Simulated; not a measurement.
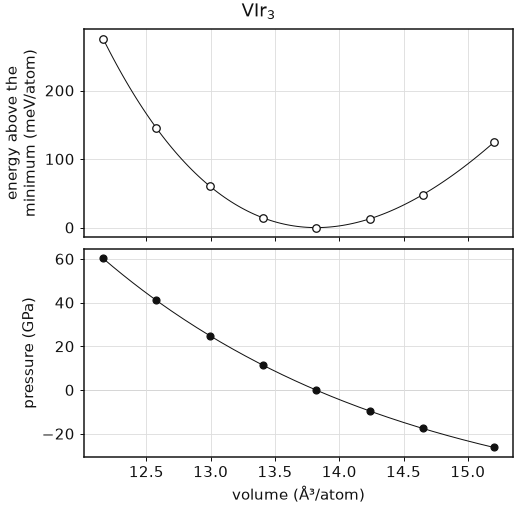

The plot gives the computed energy above the minimum and pressure against volume for VIr₃, space group Pm-3m (No. 221).

Cell as given: a = 3.810 Å, b = 3.810 Å, c = 3.810 Å, α = 90.00°, β = 90.00°, γ = 90.00°; 4 atoms.

How it was computed, with an electronic-structure code: third-order Birch-Murnaghan fit to density functional energies at scaled volumes of the given relaxed cell, shape and atoms relaxed at each volume (as far as symmetry leaves them free); energies count from the fitted minimum; plane waves with PAW datasets, Γ-centred k mesh. Level: r2SCAN, no spin polarisation.

- wave cutoff: 500 eV
- k mesh: 12×12×12
- occupations: Gaussian
- smearing width: 0.1 eV

The numbers behind the figure:

```csv
volume (Å³/atom),energy above the minimum (meV/atom),pressure (GPa)
12.163,275.9,60.26
12.577,145.5,41.07
12.992,60.7,24.94
13.407,14.2,11.38
13.821,0.0,-0.01
14.236,12.8,-9.56
14.651,48.2,-17.58
15.203,124.5,-26.26
```

Limits of the calculation: far from the equilibrium volume.

Wall time of the runs with 4 atoms in the input, where recorded: r2SCAN single point (7 runs), 19 to 25 s each; r2SCAN cell relaxation, 84 s. They ran on one thread of Arm Neoverse V2. This isn't a like-for-like benchmark. The hosts were shared with other jobs. The program was a development build.
